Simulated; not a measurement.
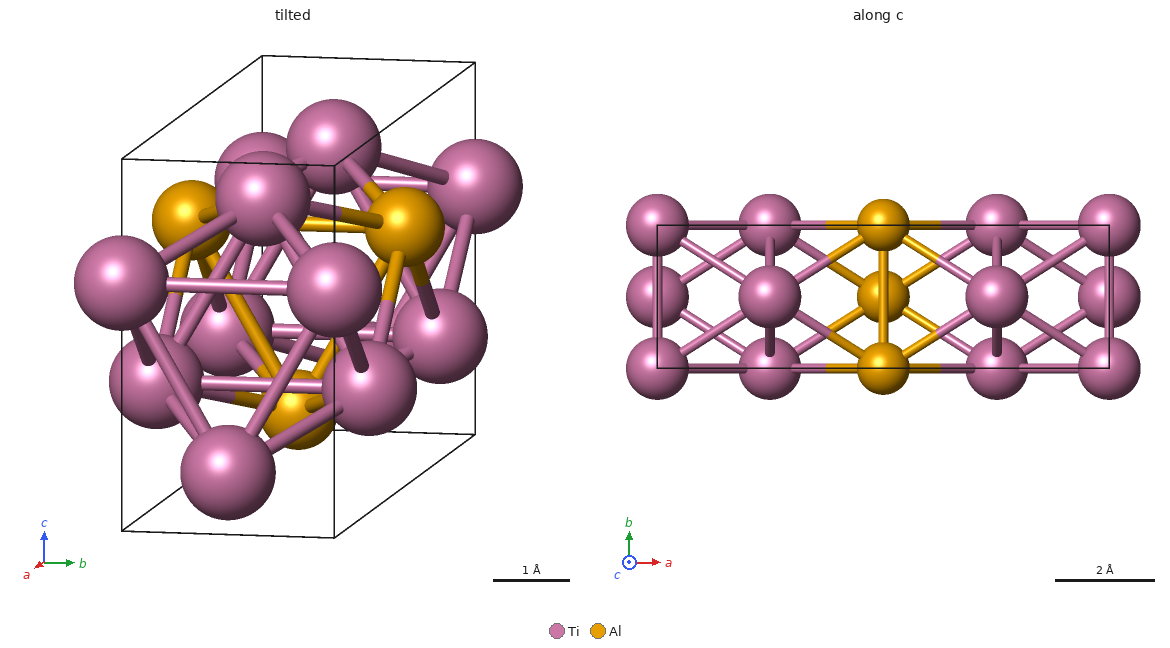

Shown here is a ball-and-stick view of the crystal, taken slightly off an axis and along the c axis. The frame is the conventional unit cell; atoms at its boundary are shown with their periodic copies.

Ti3Al, space group Amm2 (No. 38), a = 9.14 Å, b = 2.90 Å, c = 5.02 Å, α = 90.00°, β = 90.00°, γ = 90.00°.

Method: DFT PBEsol, scalar-relativistic, plane waves, PAW; plane-wave cutoff 420 eV, k-points about 0.14 Å⁻¹ apart, Gaussian smearing of 0.15 eV, no spin polarisation.

> What is the electronic character?

No gap: in this calculation bands cross the Fermi level.

> Give the pressure and its sign.

The computed pressure is 0.1 GPa, close to zero. The stress isn't hydrostatic: its largest component is 1.1 GPa in size.

Source of the structure: a structure listed in the Materials Project. The cell was then strained or its atoms displaced on purpose. The program was used for an electronic-structure calculation on it.

Cost: the PBEsol single point behind this (4 atoms in its input) took 28 s on one thread of Intel Xeon Platinum 8488C (Sapphire Rapids), with a peak memory of 0.75 GiB. The host was shared with other jobs. The program was a development build.
